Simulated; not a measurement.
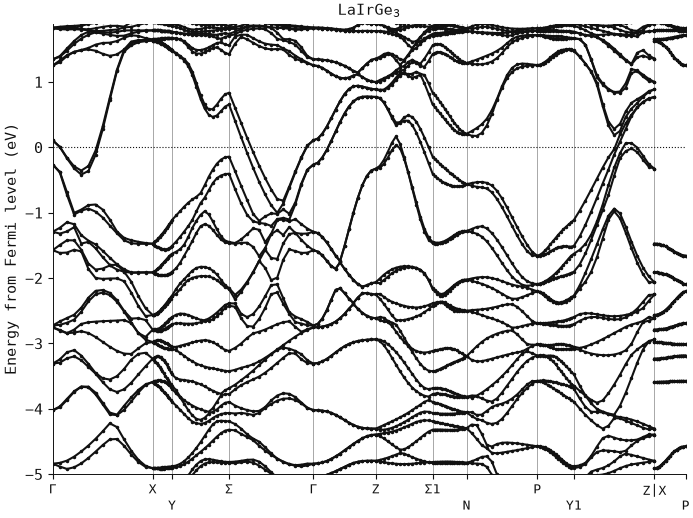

Band structure. Energies are counted from the Fermi level.

**Which Bravais lattice do the labels of the path belong to?**

A body-centred tetragonal lattice: the path Γ–X–Y–Σ–Γ–Z–Σ1–N–P–Y1–Z|X–P runs through the special points of its Brillouin zone.

Structure: LaIrGe3, space group I4mm (No. 107), 5 atoms in the primitive cell; a = 4.447 Å, c = 10.104 Å (tetragonal axes).

Level of theory: PBE, built-in PAW, spin-orbit coupling, no magnetisation, 6×6×6 k mesh, 420 eV cutoff, Fermi-Dirac smearing of 0.05 eV.

**Is there a gap at the Fermi level?**

A metal: bands cross the Fermi level along this path.

**Which levels at X lie nearest to the Fermi level?**

At X the nearest levels lie 1.48 eV below and 1.63 eV above the Fermi level.

The k mesh is thin for a metal, so its Fermi level is uncertain. The cell is a database's computed one. Bands are joined in order of energy, so crossings between the computed points show as kinks or gaps. In reduced coordinates of the cell that was run, X is (0.5, −0.5, 0), Y is (0.5, −0.5, 0.097), Σ is (0.298, −0.298, 0.298), Z is (0.5, 0.5, −0.5), Σ1 is (0.702, 0.298, −0.298), N is (0.5, 0, 0), P is (0.75, −0.25, −0.25) and Y1 is (0.903, 0.097, −0.5).

The PBE band structure with spin-orbit coupling behind this (5 atoms in its input) took 5 min of wall time on 2 threads of Arm Neoverse N1, with a peak memory of 1.5 GiB. Launch command: `dft run input.yaml --threads 2 --pin off --max-ram 5632MiB --backend cpu --events-out ev --progress --plain --runs-dir out`. The host was shared, so the time is rough. The program was a development build.
